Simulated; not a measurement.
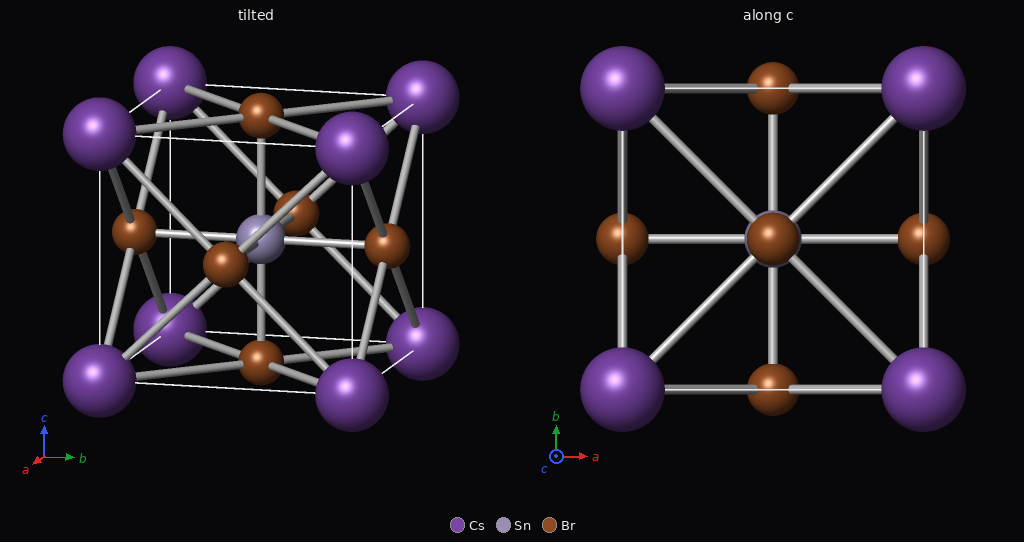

Drawn in the ball-and-stick manner and seen slightly off an axis and along the c axis. The wireframe shows the conventional unit cell.

CsSnBr₃, space group P4/mmm (No. 123), a = 6.079 Å, b = 6.079 Å, c = 5.841 Å, α = 90.00°, β = 90.00°, γ = 90.00°. Origin of the cell: a structure listed in the Materials Project. The cell was then strained or its atoms displaced on purpose. It was run through an electronic-structure code as a DFT input.

This one geometry was computed with an electronic-structure code (DFT, plane waves, PAW) at three levels of theory: PBE, HSE06 and r2SCAN. It was relaxed with r2SCAN and then strained.

Q: How does the band gap change with the level of theory?

A: PBE: a gap of 0.79 eV, direct; r2SCAN: a gap of 0.99 eV, direct; HSE06: a gap of 1.28 eV, direct.

Q: Collect the results in a table.

A:
| level | cutoff (eV) | k-mesh of the run's cell | gap (eV) | pressure (GPa) |
| --- | --- | --- | --- | --- |
| PBE | 420 | 4×4×4 | 0.79 | -0.7 |
| HSE06 | 420 | 4×4×4 | 1.28 | -1.1 |
| r2SCAN | 500 | 4×4×4 | 0.99 | -1.4 |

Gaps are taken on the k-mesh or band path of each run.

Wall time of the runs with 5 atoms in the input: PBE single point, 2.3 s; r2SCAN single point, 5.1 s; HSE06 single point, 91 s. They ran on 4 threads of Arm Neoverse V2. This isn't a like-for-like benchmark. The hosts were shared, so the times are rough. The program was a development build.
